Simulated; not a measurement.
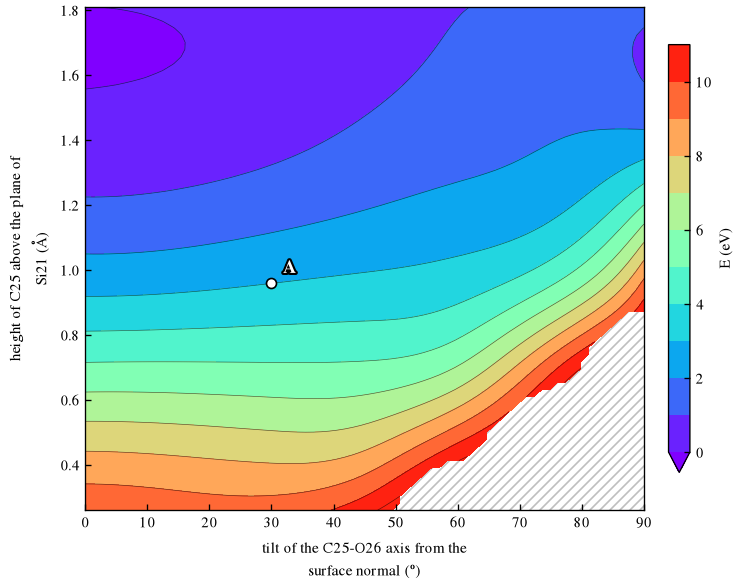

CO on a SiC(111) slab cut from the F-43m phase, its upper half relaxed before the scan (24 atoms of substrate and one adsorbate in a 2 × 2 cell). 
- CO stands on one site of a rigid substrate while its tilt and height are varied at a fixed bond length; it sits over a hollow site, heights counted from the top plane, tilted towards the first surface vector.
- The first coordinate is: tilt of the C25-O26 axis from the surface normal; the second: height of C25 above the plane of Si21.
- Grid: 7 × 6 points. At 6 points there is no value (left out of the scan, as a rule where atoms come close).
- Points are written as (first, second).
- Energies are in eV, from the lowest grid point.
- The calculation used DFT PBE, scalar-relativistic, plane waves, PAW. Settings: cutoff 420 eV, k-mesh 6×6×1, gaussian smearing 0.05 eV, no spin polarisation.

The picture shows filled contours, hatched blanks where no value was computed, the point A. Between grid points the surface is interpolated.

### Which way does the force act at A, and how strong is it?

A, at (30°, 0.96 Å), is not a stationary point. The computed force is 0.017 eV for each degree towards smaller values of the first coordinate and 7.3 eV for each Å towards larger values of the second coordinate.

PAW datasets: the set soft_1.

The run behind this (26 atoms in its input) took 68 min on 2 threads of Arm Neoverse V2. Launch command: `dft run input.yaml --threads 2 --pin off --max-ram 6144MiB --backend cpu --events-out ev --progress --plain --runs-dir out`. The host was shared with other jobs. The program was a development build.
